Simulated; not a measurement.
# Band-structure calculation of BaTiO₃ (part 2 of 2)

Continued. System: BaTiO₃ (Amm2, 5 atoms in the cell). Method: DFT, PBE, PAW with the program's default frozen-core files, scalar-relativistic, no spin polarisation; cutoff 420 eV, 8×8×8 k-mesh, Fermi–Dirac smearing of 0.05 eV. The structure derives from an entry of the Crystallography Open Database. It belongs to a series of runs on one base structure; here: PAW files in place of LAPW.

Geometry of the input (Å; fractional positions):
```
3.9841  0.0000  0.0000
0.0000  2.8371  2.8458
0.0000  -2.8371  2.8458
Ba 0.0000  0.0000  0.0000
Ti 0.5000  0.5079  0.5079
O  0.0000  0.4921  0.4921
O  0.5000  0.5025  0.9937
O  0.5000  0.9937  0.5025
```

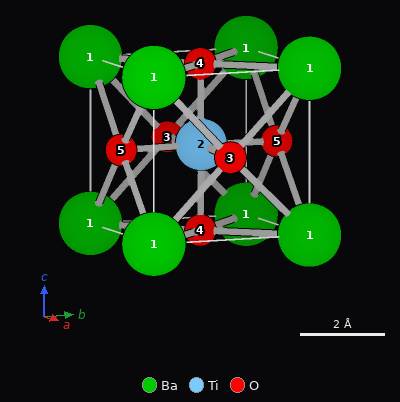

*The structure as given in the input (ball-and-stick view of the cell of the calculation, seen slightly off an axis; atoms are numbered from 1 in the order of the input).*

What the program printed, continued:
```
--- Band table (eV; the first three rows and the last of 105) ---
  k-point 0: bands = ["-46.2622", "-22.4897", "-22.4876", "-22.4841", "-14.3883", "-6.5776", "-5.9148", "-5.9005", "0.4068", "0.4146", "0.4366", "7.9896", "7.9986", "8.0059", "9.0943", "9.1362", "9.1491", "10.0553", "10.0902", "10.1206", "12.1145", "12.1402", "12.2163", "14.2522", "14.3039"]
  k-point 1: bands = ["-46.2621", "-22.4960", "-22.4882", "-22.4838", "-14.3715", "-6.5874", "-5.9102", "-5.8877", "0.4334", "0.4599", "0.4738", "7.7410", "7.9505", "7.9650", "8.9102", "8.9737", "9.0512", "9.7236", "9.9567", "10.0105", "12.1741", "12.4273", "12.4625", "14.2896", "14.6861"]
  k-point 2: bands = ["-46.2618", "-22.5134", "-22.4876", "-22.4831", "-14.3304", "-6.6544", "-5.8971", "-5.8069", "0.4908", "0.5178", "0.6230", "7.1448", "7.8070", "7.8314", "8.6037", "8.6878", "8.8043", "9.0586", "9.7619", "9.8062", "12.2205", "13.0329", "13.0584", "14.2912", "15.4508"]
  k-point 104: bands = ["-46.2597", "-22.5327", "-22.5327", "-22.5310", "-14.1254", "-5.6789", "-5.6776", "-5.6710", "-0.3159", "-0.2824", "-0.2775", "5.8321", "6.4656", "6.5021", "7.8976", "7.9015", "7.9552", "10.2261", "10.2589", "10.2592", "14.4591", "14.4688", "14.4876", "17.0504", "17.0536"]
--- Löwdin populations: 5 sites ---
  site symbol       q [e]
     0     Ba      8.2274
     1     Ti     10.7839
     2      O      6.8728
     3      O      6.8797
     4      O      6.8797
  spilling = 0.008914 (of n_electrons = 40.000000)
--- Bader charges: 5 sites ---
  site symbol  charge [e]  shift [e]
     0     Ba      1.5344     0.0000
     1     Ti      2.2151     0.0027
     2      O     -1.2487     0.0009
     3      O     -1.2504     0.0009
     4      O     -1.2504     0.0009
  estimated error of the sums over rays = 4.2e-4 e
```

File bader_charges.tsv:
```
# site	symbol	x_ang	y_ang	z_ang	partial_charge_e	electrons	volume_ang3	relative_density_drop	shared_charge_e	partial_wave_shift_e
# quadrature_error_electrons = 4.2e-4
0	Ba	0.0000	0.0000	0.0000	1.53436	54.46564	20.41	-	1.53436	0.00000
1	Ti	1.9921	0.0000	2.8908	2.21508	19.78492	7.22	-	2.21508	0.00273
2	O	0.0000	0.0000	2.8008	-1.24873	9.24873	12.21	-	-1.24873	0.00093
3	O	1.9921	-1.3936	4.2579	-1.25036	9.25036	12.24	-	-1.25036	0.00090
4	O	1.9921	1.3936	4.2579	-1.25036	9.25036	12.24	-	-1.25036	0.00090
```

File dos.tsv:
```
# E-E_F[eV]	g_bin_mean(E)[states/eV]	N(E)
# format = dft-dos/2
# fermi_ev = 11.218074
# fermi_mp_grid = 8 8 8
# fermi_mp_shift = 0 0 0
# g_bin_mean(E): the states in a bin one row spacing wide, centred on E, divided by that spacing. States that the method places at a single energy (under output.dos.method: tetrahedron, those of a tetrahedron whose four corners have one energy) are counted whole in the row whose bin holds that energy (on the edge of two bins, in the lower row). The sum of g_bin_mean over a run of rows, times the row spacing, is the number of states from half a spacing under the first of them to half a spacing over the last (a plain sum, not the trapezoid rule).
-14.000000	0.000000e0	1.600000e1
-13.800000	0.000000e0	1.600000e1
-13.600000	0.000000e0	1.600000e1
-13.400000	0.000000e0	1.600000e1
-13.200000	0.000000e0	1.600000e1
-13.000000	0.000000e0	1.600000e1
-12.800000	0.000000e0	1.600000e1
-12.600000	0.000000e0	1.600000e1
-12.400000	0.000000e0	1.600000e1
-12.200000	0.000000e0	1.600000e1
-12.000000	0.000000e0	1.600000e1
-11.800000	0.000000e0	1.600000e1
-11.600000	1.580715e-3	1.600000e1
-11.400000	7.103697e-1	1.603441e1
-11.200000	2.069552e0	1.630828e1
-11.000000	4.205082e0	1.689417e1
-10.800000	1.142104e1	1.843856e1
-10.600000	7.683654e0	2.043942e1
-10.400000	3.908720e0	2.199582e1
-10.200000	0.000000e0	2.200000e1
-10.000000	0.000000e0	2.200000e1
-9.800000	0.000000e0	2.200000e1
-9.600000	0.000000e0	2.200000e1
-9.400000	0.000000e0	2.200000e1
-9.200000	0.000000e0	2.200000e1
-9.000000	0.000000e0	2.200000e1
-8.800000	0.000000e0	2.200000e1
-8.600000	0.000000e0	2.200000e1
-8.400000	0.000000e0	2.200000e1
-8.200000	0.000000e0	2.200000e1
-8.000000	0.000000e0	2.200000e1
-7.800000	0.000000e0	2.200000e1
-7.600000	0.000000e0	2.200000e1
-7.400000	0.000000e0	2.200000e1
-7.200000	0.000000e0	2.200000e1
-7.000000	0.000000e0	2.200000e1
-6.800000	0.000000e0	2.200000e1
-6.600000	0.000000e0	2.200000e1
-6.400000	0.000000e0	2.200000e1
-6.200000	0.000000e0	2.200000e1
-6.000000	0.000000e0	2.200000e1
-5.800000	0.000000e0	2.200000e1
-5.600000	0.000000e0	2.200000e1
-5.400000	1.813894e-2	2.200000e1
-5.200000	9.471902e-1	2.203652e1
-5.000000	3.355937e0	2.248946e1
-4.800000	2.940680e0	2.319786e1
-4.600000	3.803260e0	2.379885e1
-4.400000	3.584225e0	2.456044e1
-4.200000	4.058648e0	2.533636e1
-4.000000	3.883933e0	2.613019e1
-3.800000	5.021398e0	2.701753e1
-3.600000	7.202798e0	2.819465e1
-3.400000	7.266589e0	2.950255e1
-3.200000	5.296929e0	3.107187e1
-3.000000	3.203800e0	3.181423e1
-2.800000	2.614758e0	3.239241e1
-2.600000	3.421612e0	3.295639e1
-2.400000	2.740698e0	3.367298e1
-2.200000	1.601401e0	3.397881e1
-2.000000	6.479734e0	3.476787e1
-1.800000	7.568960e0	3.632431e1
-1.600000	5.866538e0	3.757370e1
-1.400000	5.283837e0	3.883326e1
-1.200000	2.977255e0	3.952849e1
-1.000000	8.616815e-1	3.999059e1
-0.800000	0.000000e0	4.000000e1
-0.600000	0.000000e0	4.000000e1
-0.400000	0.000000e0	4.000000e1
-0.200000	0.000000e0	4.000000e1
0.000000	0.000000e0	4.000000e1
0.200000	0.000000e0	4.000000e1
0.400000	0.000000e0	4.000000e1
0.600000	0.000000e0	4.000000e1
0.800000	2.885824e-6	4.000000e1
1.000000	2.091138e-1	4.000792e1
1.200000	1.121774e0	4.012337e1
1.400000	1.523231e0	4.042591e1
1.600000	1.558466e0	4.071875e1
1.800000	1.964599e0	4.106263e1
2.000000	2.579036e0	4.152796e1
2.200000	2.952564e0	4.207466e1
2.400000	4.652894e0	4.273329e1
2.600000	6.632525e0	4.403255e1
2.800000	3.901480e0	4.506738e1
3.000000	2.495911e0	4.571821e1
3.200000	1.071936e0	4.604628e1
3.400000	1.066939e0	4.623203e1
3.600000	1.350271e0	4.647544e1
3.800000	1.565253e0	4.676412e1
4.000000	1.549621e0	4.709081e1
4.200000	1.164468e0	4.736624e1
4.400000	9.165851e-1	4.756483e1
4.600000	9.367217e-1	4.774842e1
4.800000	9.743504e-1	4.793854e1
5.000000	1.216085e0	4.814891e1
5.200000	1.316707e0	4.841757e1
5.400000	1.177969e0	4.866215e1
5.600000	1.164995e0	4.889611e1
5.800000	1.263200e0	4.912962e1
6.000000	1.075416e0	4.937442e1
6.200000	1.379472e0	4.962533e1
6.400000	9.480170e-1	4.986429e1
6.600000	2.663096e-1	4.998548e1
6.800000	4.085152e-3	5.000000e1
7.000000	0.000000e0	5.000000e1
7.200000	0.000000e0	5.000000e1
7.400000	0.000000e0	5.000000e1
7.600000	0.000000e0	5.000000e1
7.800000	0.000000e0	5.000000e1
8.000000	0.000000e0	5.000000e1
```

File populations.tsv:
```
# site	symbol	l	j	q
# orbitals = lowdin
# n_electrons = 40.000000
# spilling = 0.008914
0	Ba	0_5S	-	1.924086
0	Ba	0_6S	-	0.354335
0	Ba	1_5P	-	5.948935
1	Ti	0_3S	-	1.910200
1	Ti	0_4S	-	0.499406
1	Ti	1_3P	-	5.987483
1	Ti	2_3D	-	2.386823
2	O	0_2S	-	1.797380
2	O	1_2P	-	5.075419
3	O	0_2S	-	1.800257
3	O	1_2P	-	5.079422
4	O	0_2S	-	1.800257
4	O	1_2P	-	5.079422
```

File rho_z.tsv:
```
# z_ang	rho[e/angstrom^3]
# format = dft-planar-average/11
# lattice	3.984100000	0.000000000	0.000000000
# lattice	0.000000000	2.837050000	2.845800000
# lattice	0.000000000	-2.837050000	2.845800000
# sites	5
# site	56	0.000000000	0.000000000	0.000000000
# site	22	1.992050000	0.000000000	2.890763640
# site	8	0.000000000	0.000000000	2.800836360
# site	8	1.992050000	-1.393558960	4.257942876
# site	8	1.992050000	1.393558960	4.257942876
0.000000	7.448507e-1
0.148829	7.008117e-1
0.297658	6.072956e-1
0.446487	4.947659e-1
0.595317	3.898950e-1
0.744146	3.021846e-1
0.892975	2.387888e-1
1.041804	2.132250e-1
1.190633	2.418955e-1
1.339462	3.540857e-1
1.488291	5.886046e-1
1.637120	9.362372e-1
1.785950	1.288574e0
1.934779	1.507348e0
2.083608	1.517922e0
2.232437	1.318114e0
2.381266	9.766561e-1
2.530095	6.262795e-1
2.678924	3.779836e-1
2.827753	2.534966e-1
2.976583	2.222581e-1
3.125412	2.510804e-1
3.274241	3.202779e-1
3.423070	4.168040e-1
3.571899	5.309470e-1
3.720728	6.437408e-1
3.869557	7.236150e-1
```

File v_z.tsv:
```
# z_ang	v_es[eV]	v_tot[eV]
# format = dft-planar-average/11
# xc	pbe
# density_cutoff_ev	1680
# datasets	Ba=:simpson_from_first_knot:soft	Ti=:simpson_from_first_knot:soft	O=:simpson_from_first_knot:soft
# lattice	3.984100000	0.000000000	0.000000000
# lattice	0.000000000	2.837050000	2.845800000
# lattice	0.000000000	-2.837050000	2.845800000
# sites	5
# site	56	0.000000000	0.000000000	0.000000000
# site	22	1.992050000	0.000000000	2.890763640
# site	8	0.000000000	0.000000000	2.800836360
# site	8	1.992050000	-1.393558960	4.257942876
# site	8	1.992050000	1.393558960	4.257942876
0.000000	9.422604e-1	-1.172520e1
0.148829	1.488861e0	-1.098466e1
0.297658	2.849889e0	-9.140861e0
0.446487	4.732814e0	-6.528351e0
0.595317	6.915992e0	-3.507258e0
0.744146	8.712176e0	-9.617520e-1
0.892975	9.989276e0	7.921479e-1
1.041804	1.074578e1	1.685632e0
1.190633	1.064416e1	1.387154e0
1.339462	9.267283e0	-8.525981e-1
1.488291	6.509151e0	-4.809941e0
1.637120	3.666452e0	-8.773025e0
1.785950	1.390442e0	-1.187850e1
1.934779	9.987080e-2	-1.361556e1
2.083608	9.527992e-2	-1.362868e1
2.232437	1.362050e0	-1.193157e1
2.381266	3.537137e0	-8.946605e0
2.530095	6.284222e0	-5.095318e0
2.678924	8.865014e0	-1.337302e0
2.827753	1.014956e1	8.000318e-1
2.976583	1.038970e1	1.229950e0
3.125412	9.755821e0	4.167303e-1
3.274241	8.467922e0	-1.383648e0
3.423070	6.510840e0	-4.110382e0
3.571899	4.336177e0	-7.099613e0
3.720728	2.534712e0	-9.580612e0
3.869557	1.304629e0	-1.123390e1
```

Results in brief:

- outcome: converged
- space group (tolerance 0.01 Å): Amm2 (38)
- electrons treated: 40
- free energy: −10159.5676 eV
- Fermi energy: 11.218 eV
- gap on the k-point mesh: 1.86 eV
- pressure: 1.92 GPa
- field gradient V_zz (10²¹ V/m²): Ba −0.13, Ti −0.63, O 2.52, O 2.57, O 2.57
- largest force (length of the vector): 0.201 eV/Å
- hardware: 2 threads of Intel Xeon (Granite Rapids), 64 GiB of memory available, shared host
- wall time: 25 s (CPU time 48 s)
- peak memory: 0.58 GiB

Remarks:

Warnings of the run: the field gradients leave out spin–orbit coupling.
